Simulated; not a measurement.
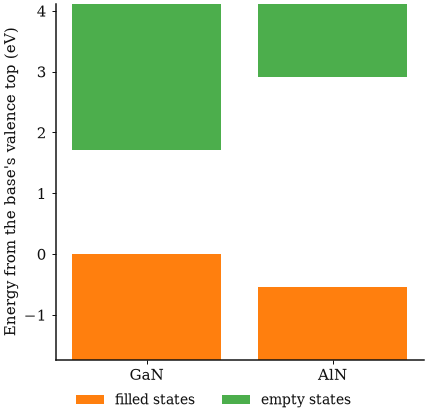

Band line-up at the interface of GaN(100) with a film of AlN(100) strained to its plane (in-plane strains 2.8 and 4.5 %); bulk band edges are aligned through the mean electrostatic potential of the relaxed stack. Level of theory: DFT PBE, scalar-relativistic, plane waves, PAW.

Q: What are the offsets and the type of line-up?

A: Going from GaN to AlN, the valence top moves by −0.54 eV and the conduction bottom by 1.21 eV. The line-up is type I (straddling): both edges of GaN lie inside the gap of AlN, so electrons and holes both collect in GaN.

Q: What are the two gaps?

A: The gap of GaN is 1.71 eV and that of the strained AlN 3.46 eV.

Semilocal gaps are too small, which bears most on the conduction side.
